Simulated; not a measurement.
System: AlGaP₂ (space group P-4m2).

How it was computed, with an electronic-structure code: plane-wave DFT, no spin polarisation; energies at scaled volumes of the given cell, shape and fractions fixed, counted from the fit's minimum, third-order Birch-Murnaghan fit. All runs: no spin polarisation.

- k mesh: 7×7×5
- occupations: Fermi–Dirac
- smearing width: 0.05 eV
- potentials: built-in PAW
- wave cutoff: 420 eV
- density cutoff: 1680 eV

Describe the result: the pressure against volume, with one curve for each functional. The cases: PBEsol; LDA.

The fitted equilibrium volumes, smallest first, are LDA 19.838, PBEsol 20.301 Å³/atom. The fitted bulk moduli, smallest first, are PBEsol 85.9, LDA 90.0 GPa. For PBEsol, the pressure falls from 5.64 GPa at volume 19.16 Å³/atom to −4.67 GPa at 21.60 Å³/atom, and changes sign near 20.30 Å³/atom. For LDA, the pressure falls from 3.39 GPa at volume 19.16 Å³/atom to −6.37 GPa at 21.60 Å³/atom, and changes sign near 19.84 Å³/atom.

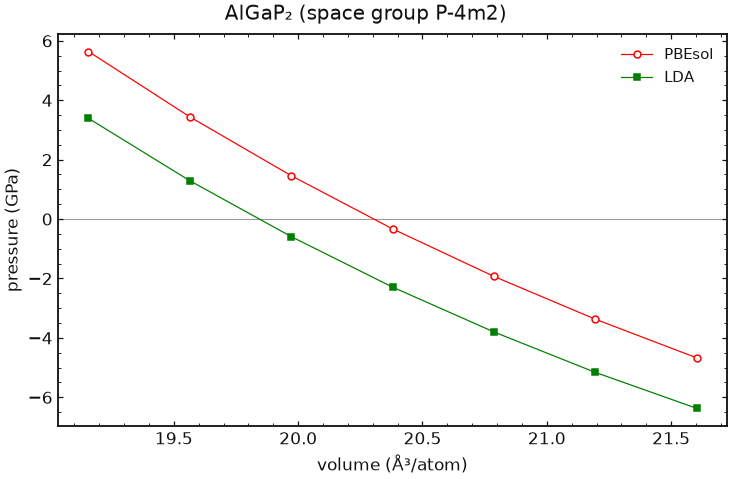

Limits of the calculation: the atomic fractions, and in a volume scan the shape, are frozen while scaling, which makes layered, chain and framework solids too stiff.

Wall-clock times with 4 atoms in the input: LDA single point (7 runs), 2.7 to 2.9 s each; PBEsol single point (7 runs), 2.8 to 4 s each; LDA equation of state, 20 s; PBEsol equation of state, 22 s. They ran on one thread of Intel Xeon at 2.3 GHz. This isn't a like-for-like benchmark. The hosts were shared, and the program was a development build.
